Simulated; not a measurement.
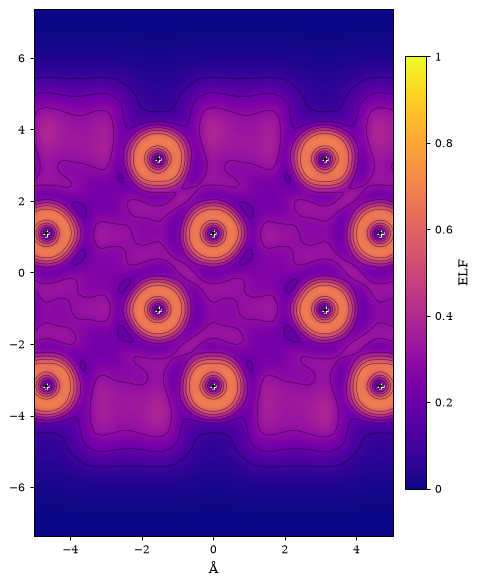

The electron localisation function on a plane through atoms (crosses mark nuclei in the plane).

Computed with DFT PBE+D3(BJ), scalar-relativistic, plane waves, PAW.

Candidates:
A. ZrS$_{2}$, a = 5.85 Å, b = 3.63 Å, c = 14.57 Å, α = 90.00°, β = 90.00°, γ = 90.00°. Space group Pm; not relaxed (largest force 1.5 eV/Å); computed pressure about −3 GPa in this cell.
B. Ru (slab), a = 5.40 Å, b = 5.40 Å, c = 23.40 Å, α = 90.00°, β = 90.00°, γ = 120.00°. Relaxed with some atoms or directions held in place (force components of up to 0.5 eV/Å remain); computed without spin polarisation.
C. HfO$_{2}$, a = 5.07 Å, b = 5.07 Å, c = 5.07 Å, α = 90.00°, β = 90.00°, γ = 90.00°. Space group Fm-3m.

Question: Which system is this?

Answer: Candidate B: Ru on the (110) plane of the calculation cell, a cut from vacuum to vacuum, which holds Ru. Ru–Ru (2.60 Å): the ELF is about 0.35 at the midpoint. Ru–Ru (2.64 Å): the ELF is about 0.35 at the midpoint.

Run times: 3 timed runs behind this (inputs of 3 to 16 atoms) needed 2.6 s to 2.3 min of wall time each, on 2 to 4 threads of various Arm Neoverse and Intel Xeon processors. The hosts were shared with other jobs. The program was a development build.
